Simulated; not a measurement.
System: SnO (slab), 8 atoms in the cell, bilayer, upper layer shifted by (0, 0). Starting structure of the relaxation:

```yaml
crystal:
  lattice:
    - [3.82056, -0.00001, 0.00000]
    - [0.00001, 3.82056, 0.00000]
    - [0.00000, 0.00000, 42.05621]
  atoms:
    - { symbol: Sn, position: [0.75000, 0.25000, 0.40456] }
    - { symbol: O, position: [0.25000, 0.25000, 0.43266] }
    - { symbol: O, position: [0.75000, 0.75000, 0.43266] }
    - { symbol: Sn, position: [0.25000, 0.75000, 0.46077] }
    - { symbol: Sn, position: [0.75000, 0.25000, 0.53923] }
    - { symbol: O, position: [0.25000, 0.25000, 0.56734] }
    - { symbol: O, position: [0.75000, 0.75000, 0.56734] }
    - { symbol: Sn, position: [0.25000, 0.75000, 0.59544] }
```

Method: DFT PBE+D3(BJ), scalar-relativistic, plane waves, PAW, no spin polarisation, 6×6×1 k mesh, 420 eV cutoff, Gaussian smearing of 0.02 eV.

What does the potential across the slab give for the band edges against vacuum?

From the vacuum level at the right face the ionisation potential is 4.52 eV and the electron affinity 3.49 eV; the left face gives the same. The slab's gap, their difference before rounding, is 1.04 eV. The two vacuum levels agree, so the slab has no net dipole along its normal. The outermost atoms are 7.2 Å apart, which leaves 34.9 Å of vacuum in a cell 42.1 Å high.

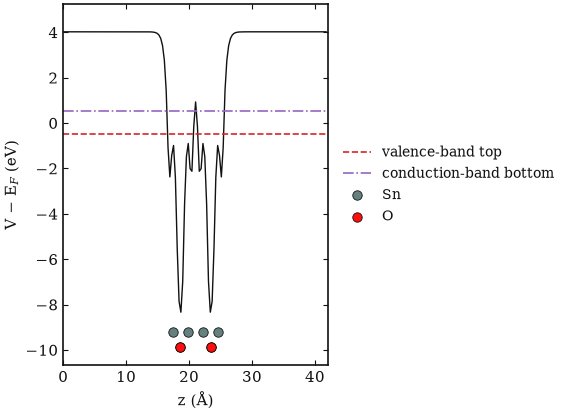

Plane-averaged electrostatic potential energy of an electron across the slab; circles at the bottom mark the heights of the atoms (positions after relaxation).

The PBE+D3(BJ) relaxation behind this (8 atoms in its input) took 70 s on 2 threads of Intel Xeon 6975P-C (Granite Rapids), with a peak memory of 1.1 GiB. The command was `dft run input.yaml --threads 2 --pin off --max-ram 5120MiB --backend cpu --events-out ev --progress --plain --runs-dir out`. The host was shared with other jobs. The program was a development build.
